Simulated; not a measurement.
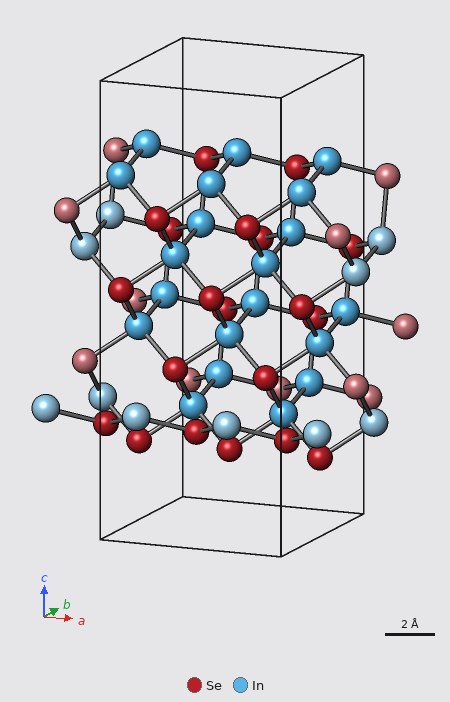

Fig. 1: The structure as given in the input (ball-and-stick view of the 2 × 1 repeat of the cell, with the vacuum cut short, seen slightly off an axis; neighbours outside the cell are drawn fainter). An atom can appear more than once, as a periodic image. Near neighbours in the periodic cell (some may lie outside the picture): Se has 2 In at 2.66 Å; In has 1 In at 2.79 Å and 3 Se at 2.66 Å; Se has 3 In at 2.66 Å; In has 1 In at 2.79 Å and 2 Se at 2.66 Å.

## Single-point calculation of InSe (part 1 of 2)

System: InSe (slab, 16 atoms in the cell).
Method: DFT PBE+D3(BJ), scalar-relativistic, plane waves, PAW, no spin polarisation.

The structure derives from an entry of the Crystallography Open Database. It belongs to a series of runs on one base structure; here: (0 1 2) slab cut from the bulk. Figures and captions count atoms from 1; the log counts them from 0 in places.

The input
```yaml
crystal:
  lattice:
    - [4.0363944497, 0.0, 0.0]
    - [0.0, 8.6241541175, 0.0]
    - [0.0, 0.0, 27.3199688879]
  atoms:
    - { symbol: Se, position: [0.0, 0.4718226383, 0.2745244708] }
    - { symbol: Se, position: [0.0, 0.0702783632, 0.3275456357] }
    - { symbol: In, position: [0.5, 0.5785150998, 0.3282753829] }
    - { symbol: In, position: [0.5, 0.8903401359, 0.3559020326] }
    - { symbol: Se, position: [0.5, 0.362294883, 0.3977156363] }
    - { symbol: Se, position: [0.5, 0.9607506079, 0.4507368013] }
    - { symbol: In, position: [0.0, 0.4689873445, 0.4514665484] }
    - { symbol: In, position: [0.0, 0.7808123806, 0.4790931982] }
    - { symbol: Se, position: [0.0, 0.2527671277, 0.5209068018] }
    - { symbol: Se, position: [0.0, 0.8512228526, 0.5739279668] }
    - { symbol: In, position: [0.5, 0.3594595893, 0.574657714] }
    - { symbol: In, position: [0.5, 0.6712846254, 0.6022843637] }
    - { symbol: Se, position: [0.5, 0.1432393724, 0.6440979674] }
    - { symbol: Se, position: [0.5, 0.7416950973, 0.6971191324] }
    - { symbol: In, position: [0.0, 0.249931834, 0.6978488795] }
    - { symbol: In, position: [0.0, 0.5617568701, 0.7254755292] }
basis:
  ecutwfc: 420
kpoints:
  mp_grid: { grid: [9, 4, 1] }
hamiltonian:
  xc: pbe
  dispersion: d3bj
scf:
  occupations: { method: gaussian, width: 0.05 }
output:
  forces: true
  stress: true
  eigenvalues: true
efield:
  axis: 3
  dipole_correction: true
  ramp_width: 0.04
```

Launched with:
```bash
dft run input.yaml --threads 2 --pin off --max-ram 5120MiB --backend cpu --events-out ev --progress --plain --runs-dir out
```

What the program printed
```
Engine: dft, x86_64-unknown-linux-gnu
Pseudopotentials: kind: paw
Pseudopotential: Se, paw, valence charge 16, recommended cutoff 420 eV (normal), Se.paw
Pseudopotential: In, paw, valence charge 13, recommended cutoff 420 eV (normal), In.paw
Functional definition: PBE
  parameter kappa = 0.804
  parameter beta = 0.06672455060314922
  exchange = pbe_x(kappa = kappa, mu = beta*pi^2/3)
  correlation = pbe_c(beta = beta)
Crystal: 16 atoms, lattice volume = 951.021 Å³
Basis set: ecut = 420 eV, 18607 PW (Γ), exchange–correlation on 54×120×384 points (8 copies of the dense FFT grid, shifted against one another)
Bands: 140, of which v1, the nominal top of the filled ones, is band 116 counted from 1 (115 counted from 0)
Symmetry: 2 space group operations
Space group: Pm (ITA 6), of the structure as read, at distance tolerance 9.8e-5 Å
k-points: 15 of 36 (time reversal used)
Non-local potential: Se, projectors of the file, l = 0: 2, l = 1: 2, l = 2: 3, l = 3: 1
Non-local potential: In, projectors of the file, l = 0: 2, l = 1: 2, l = 2: 2, l = 3: 2
PAW form: soft (Blöchl's): semilocal exchange-correlation on the pseudo side does not see the compensation charge
PAW one-centre angular grid: Se, 590 points (default); XC on 64 Gauss nodes
PAW one-centre angular grid: In, 590 points (default); XC on 64 Gauss nodes
Initial density: superposition of atomic densities (neutral atoms: chi_scale 0, normalization atom), corrected by the library's trained network
Initial wavefunctions: pseudopotential atomic-orbital guess
Functional: x = pbe(κ = 0.804, μ = 0.2195149727645171), c = pbe(β = 0.06672455060314922)
SCF iter   1: F=—  HF=-88543.968417 eV  |F-HF|=—  |Δ(HF+E_count)|=         —  Δρ=6.89e-3  dr2=3.95e0  ethr=1.77e-3  p=0.513 e·Å  D=9.76e-2 V/Å  ΔV_dip=-2.67 eV  dr2_dipole=2.79e0  V_vac-E_F(+/−)=3.46/6.12 eV  ⟨swp⟩=6.5  Hψ=8570  notcnv=0  defer=117
efield: sawtooth ramp at fractional position 0.9800 (placed from the atoms, in the widest stretch of the axis that holds none; the zero of the levels goes with the place), width 0.0400; the density the first Hamiltonian is built on has a dipole p = 0.513 e·Å; the dipole correction subtracts the counter field D = 9.76e-2 V/Å, which shifts the + side's vacuum level by -2.67 eV against the − side's; the planar-averaged density in the ramp window peaks in size at 6.8e-6 e/Å³
preconditioner: auto → LDOS  [metal: Δε(μ)=0.027 eV  Ē_g=13.429 eV  σ=0.050 eV  W_gap=0.29  n_scr=160 (ndim 8)  ℏωp=14.8 eV  f_vac=0.491  D(μ)=15.18/eV (n_scr^D=64)  β→1.0]
SCF iter   2: F=—  HF=-88543.912975 eV  |F-HF|=—  |Δ(HF+E_count)|=   5.54e-2  Δρ=2.58e-3  dr2=4.34e-1  ethr=1.70e-3  p=0.533 e·Å  D=1.01e-1 V/Å  ΔV_dip=-2.77 eV  dr2_dipole=2.50e-1  V_vac-E_F(+/−)=3.42/6.19 eV  ⟨swp⟩=2.0  Hψ=2511  notcnv=0  defer=242
SCF iter   3: F=—  HF=-88543.908798 eV  |F-HF|=—  |Δ(HF+E_count)|=   4.18e-3  Δρ=2.07e-3  dr2=1.82e-1  ethr=1.87e-4  p=0.542 e·Å  D=1.03e-1 V/Å  ΔV_dip=-2.82 eV  dr2_dipole=8.05e-2  V_vac-E_F(+/−)=3.38/6.20 eV  ⟨swp⟩=3.0  Hψ=3153  notcnv=0  defer=252
SCF iter   4: F=—  HF=-88543.891060 eV  |F-HF|=—  |Δ(HF+E_count)|=   1.77e-2  Δρ=9.56e-4  dr2=7.12e-2  ethr=7.86e-5  p=0.544 e·Å  D=1.04e-1 V/Å  ΔV_dip=-2.83 eV  dr2_dipole=4.04e-2  V_vac-E_F(+/−)=3.38/6.21 eV  ⟨swp⟩=2.4  Hψ=3685  notcnv=0  defer=252
SCF iter   5: F=—  HF=-88543.887177 eV  |F-HF|=—  |Δ(HF+E_count)|=   3.88e-3  Δρ=5.10e-4  dr2=1.81e-2  ethr=3.07e-5  p=0.547 e·Å  D=1.04e-1 V/Å  ΔV_dip=-2.84 eV  dr2_dipole=5.70e-3  V_vac-E_F(+/−)=3.37/6.21 eV  ⟨swp⟩=1.9  Hψ=1909  notcnv=0  defer=252
SCF iter   6: F=—  HF=-88543.885752 eV  |F-HF|=—  |Δ(HF+E_count)|=   1.43e-3  Δρ=3.22e-4  dr2=6.14e-3  ethr=7.78e-6  p=0.544 e·Å  D=1.03e-1 V/Å  ΔV_dip=-2.83 eV  dr2_dipole=7.34e-5  V_vac-E_F(+/−)=3.39/6.22 eV  ⟨swp⟩=2.0  Hψ=2139  notcnv=0  defer=252
SCF iter   7: F=—  HF=-88543.885257 eV  |F-HF|=—  |Δ(HF+E_count)|=   4.94e-4  Δρ=2.28e-4  dr2=3.00e-3  ethr=2.64e-6  p=0.540 e·Å  D=1.03e-1 V/Å  ΔV_dip=-2.81 eV  dr2_dipole=4.30e-4  V_vac-E_F(+/−)=3.41/6.21 eV  ⟨swp⟩=2.0  Hψ=2235  notcnv=0  defer=252
SCF iter   8: F=—  HF=-88543.885055 eV  |F-HF|=—  |Δ(HF+E_count)|=   2.02e-4  Δρ=1.14e-4  dr2=7.64e-4  ethr=1.29e-6  p=0.536 e·Å  D=1.02e-1 V/Å  ΔV_dip=-2.78 eV  dr2_dipole=1.86e-4  V_vac-E_F(+/−)=3.43/6.21 eV  ⟨swp⟩=2.0  Hψ=2154  notcnv=0  defer=252
SCF iter   9: F=—  HF=-88543.885032 eV  |F-HF|=—  |Δ(HF+E_count)|=   2.36e-5  Δρ=5.38e-5  dr2=9.92e-5  ethr=3.30e-7  p=0.534 e·Å  D=1.02e-1 V/Å  ΔV_dip=-2.77 eV  dr2_dipole=1.47e-5  V_vac-E_F(+/−)=3.44/6.21 eV  ⟨swp⟩=2.0  Hψ=2116  notcnv=0  defer=252
SCF iter  10: F=—  HF=-88543.885268 eV  |F-HF|=—  |Δ(HF+E_count)|=   2.37e-4  Δρ=3.05e-5  dr2=4.34e-5  ethr=4.28e-8  p=0.533 e·Å  D=1.01e-1 V/Å  ΔV_dip=-2.77 eV  dr2_dipole=1.38e-5  V_vac-E_F(+/−)=3.44/6.21 eV  ⟨swp⟩=2.0  Hψ=2473  notcnv=0  defer=252
SCF iter  11: F=—  HF=-88543.885267 eV  |F-HF|=—  |Δ(HF+E_count)|=   1.36e-6  Δρ=2.01e-5  dr2=1.58e-5  ethr=1.87e-8  p=0.533 e·Å  D=1.01e-1 V/Å  ΔV_dip=-2.77 eV  dr2_dipole=1.24e-7  V_vac-E_F(+/−)=3.44/6.21 eV  ⟨swp⟩=2.0  Hψ=2157  notcnv=0  defer=252
SCF iter  12: F=—  HF=-88543.885266 eV  |F-HF|=—  |Δ(HF+E_count)|=   8.67e-7  Δρ=1.38e-5  dr2=7.46e-6  ethr=6.83e-9  p=0.533 e·Å  D=1.01e-1 V/Å  ΔV_dip=-2.77 eV  dr2_dipole=1.01e-7  V_vac-E_F(+/−)=3.44/6.21 eV  ⟨swp⟩=2.0  Hψ=2312  notcnv=0  defer=252
SCF iter  13: F=—  HF=-88543.885265 eV  |F-HF|=—  |Δ(HF+E_count)|=   8.52e-7  Δρ=7.22e-6  dr2=2.22e-6  ethr=3.22e-9  p=0.533 e·Å  D=1.01e-1 V/Å  ΔV_dip=-2.77 eV  dr2_dipole=6.75e-7  V_vac-E_F(+/−)=3.44/6.21 eV  ⟨swp⟩=2.0  Hψ=2733  notcnv=0  defer=252
SCF iter  14: F=—  HF=-88543.885265 eV  |F-HF|=—  |Δ(HF+E_count)|=   2.19e-7  Δρ=2.65e-6  dr2=1.88e-7  ethr=9.56e-10  p=0.533 e·Å  D=1.01e-1 V/Å  ΔV_dip=-2.77 eV  dr2_dipole=1.41e-9  V_vac-E_F(+/−)=3.44/6.21 eV  ⟨swp⟩=2.0  Hψ=2986  notcnv=0  defer=252
SCF iter  15: F=-88543.885265 eV  HF=-88543.885265 eV  |F-HF|=1.37e-8  |Δ(HF+E_count)|=   3.86e-8  Δρ=1.31e-6  dr2=6.83e-8  ethr=4.31e-11  p=0.533 e·Å  D=1.01e-1 V/Å  ΔV_dip=-2.77 eV  dr2_dipole=1.14e-8  V_vac-E_F(+/−)=3.44/6.21 eV  ⟨swp⟩=15.3  Hψ=9983  notcnv=0
SCF 1 converged in 15 iterations: F = -88543.885265 eV  dr2 = 6.83e-8
  greatest PAW one-centre occupation: 1.000 electrons in one spin orbital (limit 2), on the Se atom at site 12 (counted from 0), in its partial waves of l = 2
```

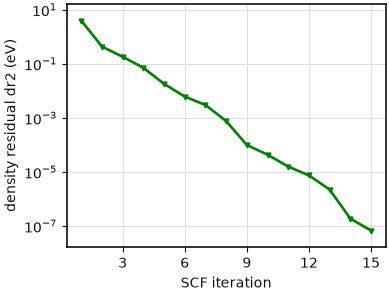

Fig. 2: Convergence of the self-consistent field: density residual dr2 against the SCF iteration. The residual falls at every step.

```
SCF converged after 15 iterations
Free energy (F): -88543.885265 eV
Harris-Foulkes:  -88543.885265 eV  (|F-HF|=1.37e-8)
Internal energy: -88543.866625 eV  (E = F + TS)
E sigma→0 (E₀):  -88543.875945 eV
Entropy (-TS):   -0.018640 eV (-1.165 meV/atom)
Fermi energy:    1.066370 eV
Dipole field:    D = 0.101410 V/Å  (p = 0.532980 e·Å, saw-weighted, corrected)
Work function:   Φ+ = 3.4403 eV   Φ− = 6.2109 eV
Levels:          The Fermi level and band energies are counted from a zero that moves with the ramp; work functions are not
--- Per-component energies (eV) ---
  E_band       = -5054.482909
  E_kinetic    = 2882.527585
  E_local      = -197799.214129  (includes V_loc(G=0)·N_el)
  E_nonlocal   = -1829.077022
  E_hartree    = 96968.308656
  E_xc         = -2552.436415
  E_vxc        = -1573.845007  (∫ρ·V_xc dr)
  E_paw        = -48525.457752  (= ΣΔE_a)
  E_vpaw       = -668.849029  (= ΣTr[D̂ρ^β])
  E_aug_tail   = -0.004616  (compensation charges beyond the density's cutoff)
  E_efield     = 0.027025  (sawtooth field / dipole correction)
  E_vefield    = -2.661726  (∫n·V_field dr)
  E_ewald      = 62315.378996
  E_disp       = -3.918953  (pairwise vdW)
  E_smearing   = -0.018640  (= −TS)
  E_closure    = 0.000000  (closes the sum)
  Σ components = -88543.885265   (vs F -88543.885265, Δ=0.00e0)
--- Forces (eV/Å), atoms counted from 1 ---
  atom   1  Se     0.00000000     0.36818155     0.69479234
  atom   2  Se     0.00000000    -0.59869886     0.08544051
  atom   3  In     0.00000000    -0.64049785    -0.93057209
  atom   4  In     0.00000000     1.06068200    -0.44167481
  atom   5  Se     0.00000000     0.00409229     0.34150231
  atom   6  Se     0.00000000    -0.18996738     0.38095495
  atom   7  In     0.00000000    -0.03734407    -0.29506240
  atom   8  In     0.00000000     0.15191113    -0.24792688
  atom   9  Se     0.00000000    -0.07002245     0.28894465
  atom  10  Se     0.00000000    -0.05106992     0.31430948
  atom  11  In     0.00000000     0.03658961    -0.34593243
  atom  12  In     0.00000000     0.10076828    -0.38647509
  atom  13  Se     0.00000000    -0.25127153    -0.04617284
  atom  14  Se     0.00000000     0.37482465     0.09480417
  atom  15  In     0.00000000    -0.86804658    -0.03731086
  atom  16  In     0.00000000     0.60985331     0.53036514
  max |Σ_I F_I| component: 1.58e-5 eV/Å
--- Stress (GPa, compression-positive) ---
       -0.275247       0.000000       0.000000
        0.000000       0.084426      -0.017471
        0.000000      -0.017471       0.483102
  P = ⅓ Tr σ = 0.0974 GPa (0.974 kbar)
--- Band table (eV; the first three rows and the last of 15) ---
```

The PBE+D3(BJ) single point behind this (16 atoms in its input) took 73 s on 2 threads of Intel Xeon 6975P-C (Granite Rapids), with a peak memory of 2.4 GiB. The host was shared with other jobs. The program was a development build.
